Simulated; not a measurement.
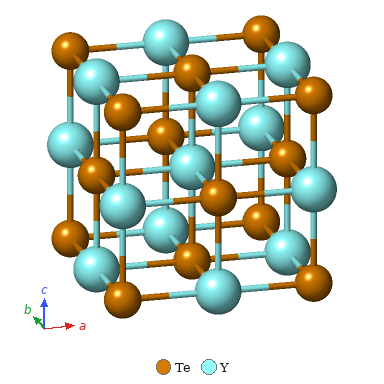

System: YTe, space group Fm-3m (No. 225). The picture shows the conventional cell.

Structure:
```cif
data_structure
_symmetry_space_group_name_H-M 'P 1'
_symmetry_Int_Tables_number 1
_cell_length_a 4.2992
_cell_length_b 4.2992
_cell_length_c 4.2992
_cell_angle_alpha 60.000
_cell_angle_beta 60.000
_cell_angle_gamma 60.000
_cell_volume 56.19
loop_
_atom_site_label
_atom_site_type_symbol
_atom_site_fract_x
_atom_site_fract_y
_atom_site_fract_z
_atom_site_occupancy
Te1 Te 0.00000 0.00000 0.00000 1
Y1 Y 0.50000 0.50000 0.50000 1
```

Calculation: plane-wave DFT, no spin polarisation; energies at scaled volumes of the given cell, shape and fractions fixed, counted from the fit's minimum, third-order Birch-Murnaghan fit. Level: PBEsol.

k mesh 8×8×8; occupations Fermi–Dirac; smearing width 0.05 eV; potentials built-in PAW; wave cutoff 420 eV; density cutoff 1680 eV.

Predict the energy and pressure against volume. The volume takes the values 26.41, 26.97, 27.53, 28.09, 28.66, 29.22, 29.78 Å³/atom.

A third-order Birch–Murnaghan fit gives V0 = 28.11 Å³/atom, B0 = 68.6 GPa and B′ = 4.3. The energy is 24.75 meV/atom at volume 26.41 Å³/atom and 19.08 meV/atom at 29.78 Å³/atom; the lowest computed point is at volume 28.09 Å³/atom (0.00 meV/atom), and no other minimum shows. The pressure falls from 4.91 GPa at volume 26.41 Å³/atom to −3.49 GPa at 29.78 Å³/atom, and changes sign near 28.12 Å³/atom.

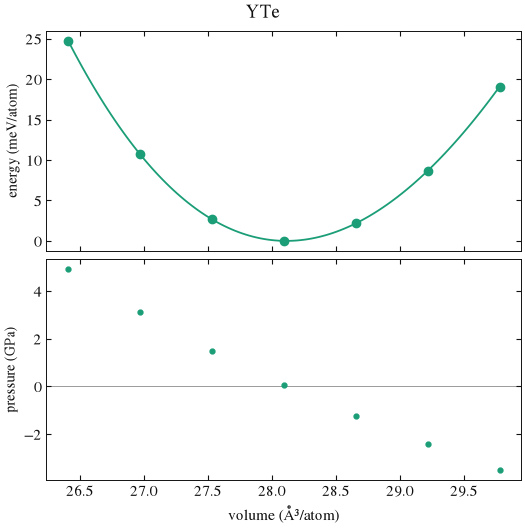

Run time: the PBEsol equation of state behind this (2 atoms in its input) took 8.1 s (wall time) on 2 threads of Arm Neoverse V2. The host was shared, and the program was a development build.
